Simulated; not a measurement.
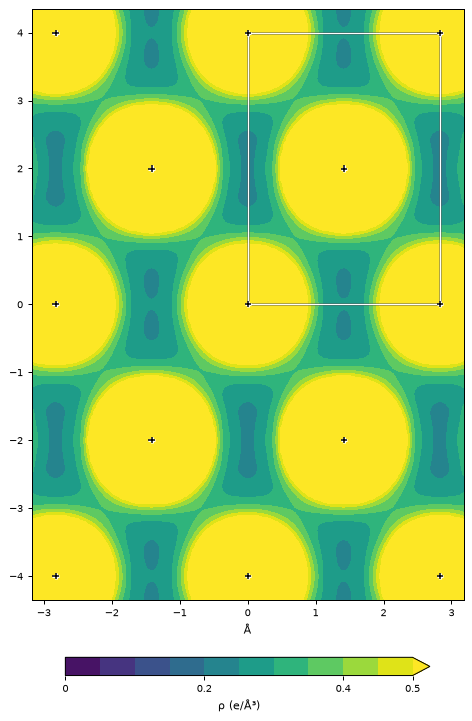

The valence charge density (pseudo) on a plane through atoms (crosses mark nuclei in the plane).

Method: DFT, PBE, PAW with the program's default frozen-core files, scalar-relativistic.

Candidates:
A. BN, a = 3.66 Å, b = 3.66 Å, c = 3.66 Å, α = 90.00°, β = 90.00°, γ = 90.00°. Space group F-43m; computed pressure about −11 GPa in this cell.
B. GaNi, a = 2.83 Å, b = 2.83 Å, c = 2.83 Å, α = 90.00°, β = 90.00°, γ = 90.00°. Space group Pm-3m; computed pressure about 18 GPa in this cell; the program warned that a starting moment wasn't kept; spin-polarised, but the moments vanished.
C. CuCl, a = 3.91 Å, b = 3.91 Å, c = 6.42 Å, α = 90.00°, β = 90.00°, γ = 120.00°. Space group P6₃mc; computed pressure about −2 GPa in this cell; computed without spin polarisation.

Q: Which system is this?

A: Candidate B: GaNi on the (101) plane of the conventional cell, which holds Ga and Ni. Ga–Ni (2.45 Å): ρ at the midpoint is about 0.35 e/Å³.

Cost: 3 timed runs behind this (inputs of 2 to 4 atoms) took 2.5 to 33 s of wall time each, on one thread of Intel Xeon Platinum 8259CL (Skylake/Cascade Lake), where recorded. Some hosts were shared with other jobs. The program was a development build.
